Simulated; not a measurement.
B$_{24}$HN$_{23}$: geometry relaxation (part 3 of 3)

The same run, continued: B$_{24}$HN$_{23}$ (defect cell, 48 atoms in the cell); DFT PBE, scalar-relativistic, plane waves, PAW, spin-polarised; cutoff 420 eV, 2×2×2 k-mesh, Gaussian smearing of 0.05 eV, collinear spins. The structure derives from an entry of the Crystallography Open Database.

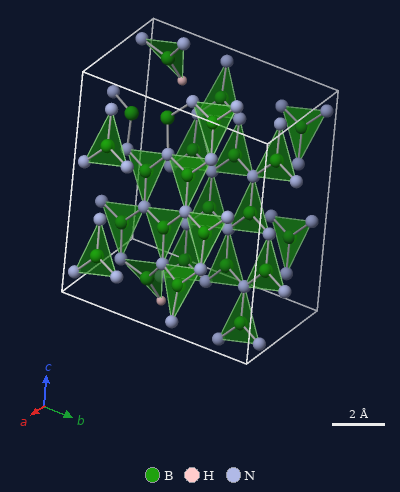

Figure 1. The geometry at step 26 of the log (polyhedral view of the cell of the calculation, seen slightly off an axis; polyhedra are completed across the faces of the cell).

### The program's output, continued
```
--- Forces (eV/Å), atoms counted from 1 ---
  atom   1  B     -0.00072987    -0.00510559    -0.00365467
  atom   2  B     -0.00100031     0.00046703     0.00513725
  atom   3  B     -0.00539459     0.00033717     0.00329021
  atom   4  B      0.00416233    -0.00183528    -0.01691002
  atom   5  B      0.00105663     0.00068282     0.00718327
  atom   6  B      0.00265784     0.00615833     0.00163895
  atom   7  B      0.00164493     0.00318019    -0.00463498
  atom   8  B      0.00235985    -0.00054747    -0.00201046
  atom   9  B     -0.00432592    -0.00110657    -0.00717235
  atom  10  B      0.00053220    -0.00017185     0.00124751
  atom  11  B      0.00497695    -0.00673412    -0.01864394
  atom  12  B      0.00063298     0.00084146    -0.01014366
  atom  13  B     -0.00342312    -0.01722559    -0.01203108
  atom  14  B      0.00149516    -0.00038102    -0.00671825
  atom  15  B     -0.02154478    -0.00258127     0.00742139
  atom  16  B      0.00351531    -0.00558456     0.00583452
  atom  17  B      0.00138139    -0.00435954    -0.00434914
  atom  18  B      0.00633261     0.00896036    -0.00559343
  atom  19  B      0.00228214     0.00766000     0.00211404
  atom  20  B     -0.00128585     0.00417869    -0.00485615
  atom  21  B      0.01122354    -0.00263708     0.00448869
  atom  22  B     -0.00369832    -0.00325195    -0.00934739
  atom  23  B      0.00114908     0.00182114     0.00453780
  atom  24  B     -0.00841161    -0.00319209     0.02331123
  atom  25  H     -0.00696385    -0.00358149     0.00146616
  atom  26  N     -0.00147891     0.00323577    -0.00093193
  atom  27  N      0.00196365     0.00424770     0.00143458
  atom  28  N     -0.00284509    -0.00078423     0.00610503
  atom  29  N     -0.00252623    -0.00140056    -0.00101759
  atom  30  N      0.00318943     0.00289732    -0.00128033
  atom  31  N     -0.00284062    -0.00499113    -0.00135173
  atom  32  N      0.00113307    -0.00100851     0.00570889
  atom  33  N      0.00012842    -0.00165070     0.00103605
  atom  34  N      0.01372526    -0.00074319    -0.01109260
  atom  35  N      0.00189800     0.00723622     0.00131942
  atom  36  N      0.00063459     0.01013915    -0.00985396
  atom  37  N     -0.00093029     0.00269070     0.01018801
  atom  38  N      0.00057483     0.00022822    -0.00353220
  atom  39  N      0.00154123    -0.00016056     0.00321884
  atom  40  N      0.00446595     0.00648140     0.00387002
  atom  41  N      0.00093209    -0.00067395    -0.00270183
  atom  42  N     -0.00167485    -0.00058711     0.00599121
  atom  43  N     -0.00058844     0.00089068     0.00261828
  atom  44  N     -0.00164523    -0.00219273     0.00156272
  atom  45  N      0.00005918    -0.00086207     0.00661142
  atom  46  N     -0.00469289     0.00198479     0.00370562
  atom  47  N     -0.00087426    -0.00029641     0.01216253
  atom  48  N      0.00123006    -0.00067129     0.00462794
  max |Σ_I F_I| component: 3.85e-6 eV/Å
--- Relaxed structure (26 steps of the walk, 22 accepted, 0 SCFs on fresh bases) ---
  F+E_penalty+E_count = -12643.17825131 eV   max|allowed force component| = 2.331e-2 eV/Å
  atoms:
    - { symbol: B, position: [0.7100582709191872, 0.9570158771536832, 0.840065712267562] }
    - { symbol: B, position: [0.20249960673368736, 0.4645166963699303, 0.8405580091964895] }
    - { symbol: B, position: [0.37710165640900867, 0.6230837754599372, 0.6735374982335746] }
    - { symbol: B, position: [0.8759386275977619, 0.124573779046524, 0.6733963326495741] }
    - { symbol: B, position: [0.04404779639456696, 0.2896874418723122, 0.5068942790696995] }
    - { symbol: B, position: [0.5450263122630492, 0.7885383127147008, 0.5066376754830315] }
    - { symbol: B, position: [0.7104248729994784, 0.9562973426749426, 0.3398781621544964] }
    - { symbol: B, position: [0.2089450512171278, 0.45793753089087164, 0.3400579602103294] }
    - { symbol: B, position: [0.36905168098810814, 0.6309254805279965, 0.1733592112355475] }
    - { symbol: B, position: [0.8761993031259956, 0.12390040886950276, 0.1732601247605597] }
    - { symbol: B, position: [0.03579021242778019, 0.2980349071401508, 0.0068779277861927834] }
    - { symbol: B, position: [0.5403458613646406, 0.7932814466358671, 0.0066294794303125015] }
    - { symbol: B, position: [0.6189526604292275, 0.3343183447721291, 0.8092053918853989] }
    - { symbol: B, position: [0.13180855714708223, 0.8757875167506686, 0.8258469876920248] }
    - { symbol: B, position: [0.33301051146983823, 0.04749030012215161, 0.6659441282532099] }
    - { symbol: B, position: [0.8012293747766441, 0.5340571321591847, 0.6579285357627654] }
    - { symbol: B, position: [0.9755359013930126, 0.7092279361328336, 0.49535723688777744] }
    - { symbol: B, position: [0.46763259685377767, 0.19934548832372143, 0.486573035675094] }
    - { symbol: B, position: [0.630720318008934, 0.3755293591762486, 0.32624885549399507] }
    - { symbol: B, position: [0.1322171750625692, 0.8664170032611922, 0.32377501704819794] }
    - { symbol: B, position: [0.2906136630886028, 0.03690690704752167, 0.15657208250559987] }
    - { symbol: B, position: [0.7908535057243411, 0.5354145345086041, 0.15553716981794846] }
    - { symbol: B, position: [0.9567508530610871, 0.6922915868783024, -0.013533078291534939] }
    - { symbol: B, position: [0.4253310263524648, 0.2417836616330535, 0.002431434223737594] }
    - { symbol: H, position: [0.36216055842207806, 0.30539873818159535, 0.9058400985795055] }
    - { symbol: N, position: [0.9651049659156279, 0.7021851560307724, 0.8238865025584359] }
    - { symbol: N, position: [0.15294568440228923, 0.8805606765876244, 0.6647932845364726] }
    - { symbol: N, position: [0.6343493976039957, 0.36137897466494706, 0.6548423282139938] }
    - { symbol: N, position: [0.8044840631399686, 0.5400441827497691, 0.49352025176512654] }
    - { symbol: N, position: [0.305362778462024, 0.0327859895645001, 0.4904848570337783] }
    - { symbol: N, position: [0.46143169968883413, 0.20548246390201672, 0.3226232483576866] }
    - { symbol: N, position: [0.9651033011827049, 0.7014787190828274, 0.32374073534765185] }
    - { symbol: N, position: [0.12516807533091784, 0.8641653313296456, 0.1548105134710899] }
    - { symbol: N, position: [0.6188172159345559, 0.3819123445510385, 0.15981984500220386] }
    - { symbol: N, position: [0.7850605620952975, 0.515137848389585, -0.018515690898929626] }
    - { symbol: N, position: [0.2848256942025183, 0.04833315853925581, -0.007201576295548948] }
    - { symbol: N, position: [0.8746078751758726, 0.12600349920753878, 0.8400599955315404] }
    - { symbol: N, position: [0.3725647756025392, 0.6274437163776567, 0.8400591525123171] }
    - { symbol: N, position: [0.5461163832032879, 0.7874089307422946, 0.6733366598577574] }
    - { symbol: N, position: [0.04096538592682633, 0.2930711019202382, 0.6736152715654743] }
    - { symbol: N, position: [0.21146656488424434, 0.4555037366551895, 0.506747357464399] }
    - { symbol: N, position: [0.7121497935525527, 0.9549563765928604, 0.5067090267633907] }
    - { symbol: N, position: [0.8783339525318814, 0.12194846039249119, 0.3400465974302287] }
    - { symbol: N, position: [0.37496477665608224, 0.6252913170164487, 0.3400007013186368] }
    - { symbol: N, position: [0.5398018256002365, 0.7936146944146517, 0.1733022727789153] }
    - { symbol: N, position: [0.04033268134137952, 0.29323799961365143, 0.17341643159690862] }
    - { symbol: N, position: [0.1948683955854981, 0.4719877442390684, 0.007378244112125787] }
    - { symbol: N, position: [0.7093306719508122, 0.9574631658323013, 0.006631325865253057] }
--- Löwdin populations: 48 sites ---
  site symbol       q [e]    m [muB]
     0      B      2.6032    -0.0000
     1      B      2.6097     0.0000
     2      B      2.6023    -0.0000
     3      B      2.6058    -0.0000
     4      B      2.6044    -0.0000
     5      B      2.6055    -0.0000
     6      B      2.6046    -0.0000
     7      B      2.6070    -0.0000
     8      B      2.6056     0.0000
     9      B      2.6028    -0.0000
    10      B      2.6030     0.0000
    11      B      2.6031    -0.0000
    12      B      2.7579    -0.0000
    13      B      2.5992     0.0000
    14      B      2.7589     0.0000
    15      B      2.6077    -0.0000
    16      B      2.6008     0.0000
    17      B      2.5957     0.0000
    18      B      2.6026     0.0000
    19      B      2.6084     0.0000
    20      B      2.6024     0.0000
    21      B      2.5996     0.0000
    22      B      2.5975    -0.0000
    23      B      2.7803     0.0000
    24      H      0.9701    -0.0000
    25      N      5.3352     0.0000
    26      N      5.3295    -0.0000
    27      N      5.3262     0.0000
    28      N      5.3395    -0.0000
    29      N      5.3258    -0.0000
    30      N      5.3400    -0.0000
    31      N      5.3352    -0.0000
    32      N      5.3390    -0.0000
    33      N      5.3302    -0.0000
    34      N      5.3294     0.0000
    35      N      5.3303    -0.0000
    36      N      5.3355     0.0000
    37      N      5.3374     0.0000
    38      N      5.3366     0.0000
    39      N      5.3376    -0.0000
    40      N      5.3386     0.0000
    41      N      5.3378     0.0000
    42      N      5.3387     0.0000
    43      N      5.3379     0.0000
    44      N      5.3379     0.0000
    45      N      5.3378     0.0000
    46      N      5.3362    -0.0000
    47      N      5.3372     0.0000
  spilling = 0.007194 (of n_electrons = 188.000000)
settings of this run that can trade accuracy for cost: output.eigenvalues: false. Do not mix this run's numbers with those of runs without the same settings; the input reference describes each key
```

### Trajectory as extended XYZ (Å, eV, eV/Å), 2 of the 26 frames kept, from step=1 to step=26
```
48
Lattice="3.7474 -2.1635 -6.6357 3.7474 -2.1635 6.6357 -7.4947 -4.3271 0.0000" Properties=species:S:1:pos:R:3:forces:R:3 step=1 energy=-12639.20804
B     0.0000   -7.2118    1.6589   -0.0022  -0.0147   0.1234
B    -3.7474   -5.0483    1.6589   -0.0214  -0.0217  -0.1228
B    -1.2491   -5.0483    1.6589    0.0024  -0.0107  -0.0105
B    -1.2491   -5.0483   -4.9768   -0.0244  -0.0158  -0.0456
B    -2.4982   -2.8847    1.6589    0.0036   0.0038  -0.0039
B     1.2491   -5.0483    1.6589   -0.0121   0.0026   0.0022
B     3.7474   -5.0483    1.6589    0.0053  -0.0037   0.0233
B     0.0000   -2.8847    1.6589    0.0058   0.0320  -0.0124
B     2.4982   -2.8847    1.6589   -0.0122   0.0333  -0.0090
B     2.4982   -2.8847   -4.9768    0.0277   0.0116   0.0178
B     1.2491   -0.7212    1.6589   -0.0028  -0.0087  -0.0407
B     4.9965   -2.8847    1.6589    0.0289  -0.0044   0.0449
B    -2.4758   -5.7670   -1.6874    1.1523   0.7742   0.2933
B    -2.5073   -5.7530    4.9420    0.4711   0.0063   0.5706
B    -3.7278   -3.6629   -1.6849    0.0017   1.4488  -0.0774
B     0.0000   -5.7694   -1.6589   -0.0935   0.0428   0.2315
B     2.4982   -5.7694   -1.6589    0.5046   0.0098   0.1513
B    -1.2745   -3.6394   -1.6648    1.1445   1.6404   0.1798
B     1.2491   -3.6059   -1.6589   -1.8767  -0.9525   0.0003
B     1.2491   -3.6059    4.9768   -0.3822  -0.5125  -0.0456
B     0.0000   -1.4424   -1.6589   -0.5867  -0.2642  -0.0346
B     3.7207   -3.5958   -1.6188    0.7424  -1.0628  -0.6545
B     6.2456   -3.6059   -1.6589   -0.1869   0.2295  -0.1040
B     2.5476   -1.4197   -1.6734   -5.0238  -1.6589   0.0712
H    -3.7531   -5.0768   -1.6663   -0.2040  -0.1740   0.0390
N     0.0000   -7.2118   -1.6589   -0.5543   0.7349  -0.2056
N    -1.2157   -5.0517    5.0099   -1.0074  -1.9924  -0.4578
N    -1.2796   -5.0552   -1.6165    1.6097  -0.2023  -0.3173
N     1.2491   -5.0483   -1.6589   -0.4264  -0.6703  -0.0588
N    -2.5302   -2.9267   -1.6725    1.3254   0.6162  -0.0239
N     0.0000   -2.8847   -1.6589   -0.9480  -0.5893  -0.0402
N     3.7474   -5.0483   -1.6589    0.2523   0.0827   0.2137
N     2.4982   -2.8847    4.9768   -0.7460  -0.0406   0.0536
N     2.4599   -2.9616   -1.6627    2.4053   4.4366   0.1525
N     4.9797   -2.8547   -1.6821   -0.9484  -0.6172   0.2171
N     1.1873   -0.6835   -1.6652    3.4053  -1.2635  -0.1365
N    -2.4982   -5.7694   -4.9768    0.0255   0.0012  -0.0062
N    -2.4982   -5.7694    1.6589    0.0178  -0.0039   0.0443
N     0.0000   -5.7694    1.6589   -0.0027   0.0326  -0.0550
N    -3.7474   -3.6059    1.6589    0.0021   0.0222   0.0605
N    -1.2491   -3.6059    1.6589   -0.0089  -0.0035   0.0143
N     2.4982   -5.7694    1.6589    0.0064   0.0037   0.0133
N     1.2491   -3.6059   -4.9768   -0.0125  -0.0095  -0.0191
N     1.2491   -3.6059    1.6589    0.0056  -0.0146   0.0137
N     3.7474   -3.6059    1.6589   -0.0015  -0.0071  -0.0353
N     0.0000   -1.4424    1.6589   -0.0088  -0.0093   0.0036
N     2.4982   -1.4424    1.6589   -0.0133  -0.0211   0.0900
N     6.2456   -3.6059    1.6589   -0.0391  -0.0155  -0.1084
48
Lattice="3.7474 -2.1635 -6.6357 3.7474 -2.1635 6.6357 -7.4947 -4.3271 0.0000" Properties=species:S:1:pos:R:3:forces:R:3 step=26 energy=-12643.17825
B    -0.0489   -7.2418    1.6387   -0.0007  -0.0051  -0.0037
B    -3.8002   -5.0803    1.7387   -0.0010   0.0005   0.0051
B    -1.2999   -5.0784    1.6323   -0.0054   0.0003   0.0033
B    -1.2976   -5.0785   -4.9858    0.0042  -0.0018  -0.0169
B    -2.5484   -2.9154    1.6300    0.0011   0.0007   0.0072
B     1.2002   -5.0775    1.6159    0.0027   0.0062   0.0016
B     3.6985   -5.0767    1.6315    0.0016   0.0032  -0.0046
B    -0.0496   -2.9143    1.6522    0.0024  -0.0005  -0.0020
B     2.4480   -2.9136    1.7377   -0.0043  -0.0011  -0.0072
B     2.4492   -2.9135   -4.9920    0.0005  -0.0002   0.0012
B     1.1994   -0.7520    1.7402    0.0050  -0.0067  -0.0186
B     4.9479   -2.9140    1.6784    0.0006   0.0008  -0.0101
B    -2.4925   -5.5639   -1.8887   -0.0034  -0.0172  -0.0120
B    -2.4137   -5.7535    4.9368    0.0015  -0.0004  -0.0067
B    -3.5652   -3.7048   -1.8946   -0.0215  -0.0026   0.0074
B     0.0728   -5.7359   -1.7729    0.0035  -0.0056   0.0058
B     2.6009   -5.7885   -1.7671    0.0014  -0.0044  -0.0043
B    -1.1473   -3.5485   -1.7803    0.0063   0.0090  -0.0056
B     1.3256   -3.5888   -1.6934    0.0023   0.0077   0.0021
B     1.3156   -3.5616    4.8719   -0.0013   0.0042  -0.0049
B     0.0539   -1.3861   -1.6835    0.0112  -0.0026   0.0045
B     3.8043   -3.5425   -1.6950   -0.0037  -0.0033  -0.0093
B     6.2810   -3.5092   -1.7549    0.0011   0.0018   0.0045
B     2.4817   -1.4539   -1.2180   -0.0084  -0.0032   0.0233
H    -4.2874   -5.3639   -0.3767   -0.0070  -0.0036   0.0015
N     0.0731   -7.1723   -1.7447   -0.0015   0.0032  -0.0009
N    -1.1095   -5.1126    4.8282    0.0020   0.0042   0.0014
N    -1.1765   -4.9879   -1.8114   -0.0028  -0.0008   0.0061
N     1.3396   -5.0444   -1.7547   -0.0025  -0.0014  -0.0010
N    -2.4089   -2.8540   -1.8087    0.0032   0.0029  -0.0013
N     0.0812   -2.8389   -1.6984   -0.0028  -0.0050  -0.0014
N     3.8189   -5.0066   -1.7493    0.0011  -0.0010   0.0057
N     2.5471   -2.8103    4.9038    0.0001  -0.0017   0.0010
N     2.5523   -2.8567   -1.5720    0.0137  -0.0007  -0.0111
N     5.0111   -2.7329   -1.7911    0.0019   0.0072   0.0013
N     1.3024   -0.6896   -1.5693    0.0006   0.0101  -0.0099
N    -2.5464   -5.7999   -4.9675   -0.0009   0.0027   0.0102
N    -2.5486   -5.7986    1.6913    0.0006   0.0002  -0.0035
N    -0.0493   -5.7987    1.6011    0.0015  -0.0002   0.0032
N    -3.7968   -3.6375    1.6729    0.0045   0.0065   0.0039
N    -1.2986   -3.6358    1.6194    0.0009  -0.0007  -0.0027
N     2.4496   -5.7994    1.6112   -0.0017  -0.0006   0.0060
N     1.1999   -3.6356   -5.0191   -0.0006   0.0009   0.0026
N     1.2001   -3.6353    1.6611   -0.0016  -0.0022   0.0016
N     3.6979   -3.6348    1.6842    0.0001  -0.0009   0.0066
N    -0.0497   -1.4721    1.6782   -0.0047   0.0020   0.0037
N     2.4437   -1.4747    1.8389   -0.0009  -0.0003   0.0122
N     6.1964   -3.6349    1.6465    0.0012  -0.0007   0.0046
```

### Key numbers

- outcome: converged
- electrons treated: 188
- free energy: −12643.1783 eV
- Fermi energy: 6.654 eV
- net moment of the cell: 0.00 μB
- integrated absolute moment: 0.00 μB
- final volume: 430.39 Å³
- largest force (length of the vector) at the end: 0.025 eV/Å
- hardware: 4 threads of Arm Neoverse V2, 24 GiB of memory available, shared host
- wall time: 6.4 min (CPU time 25 min)
- peak memory: 2 GiB

### Notes

The electronic state found may not be the lowest one. Notes on the run: a screening estimate came out negative during mixing; starting moments were lost or changed.
